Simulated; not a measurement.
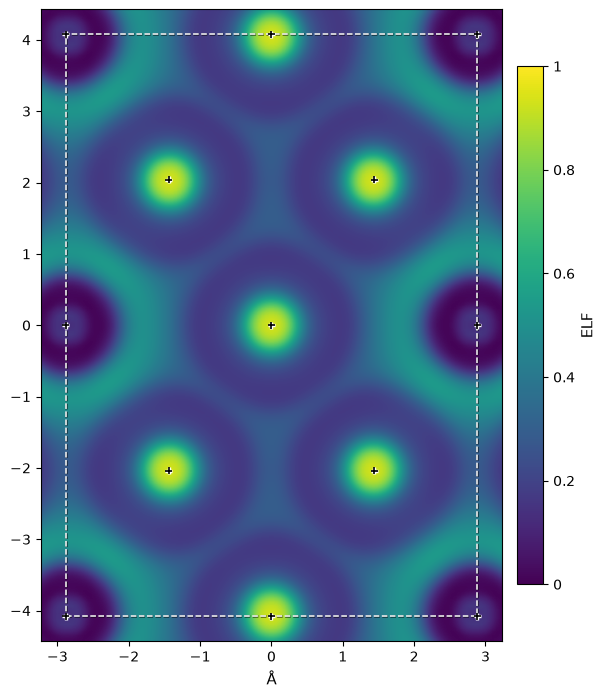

The electron localisation function on a plane through atoms (crosses mark nuclei in the plane).

These are results of DFT PBEsol, scalar-relativistic, plane waves, PAW, not measurements.

Candidates:
A. AlCu3, a = 5.77 Å, b = 5.77 Å, c = 5.77 Å, α = 90.00°, β = 90.00°, γ = 90.00°. Space group Fm-3m; a cell that goes back to a database of computed crystals (as listed there, or changed since), not necessarily the ambient phase; computed without spin polarisation.
B. TaN, a = 2.89 Å, b = 2.89 Å, c = 10.20 Å, α = 90.00°, β = 90.00°, γ = 90.00°. Space group I4₁md.

Which system is this?

Candidate A: AlCu3 on the (101) plane of the conventional cell, which holds Al and Cu. Al–Cu (2.50 Å): the ELF is about 0.40 at the midpoint. Cu–Cu (2.50 Å): the ELF is about 0.25 at the midpoint; no shared electron pair shows on this line.

Of two timed runs behind this (PBEsol cell relaxation; inputs of 4 atoms), the shorter took 35 s of wall time and the longer 73 s, on one thread of AMD EPYC 7R43 (Zen 3). The hosts were shared with other jobs. The program was a development build.
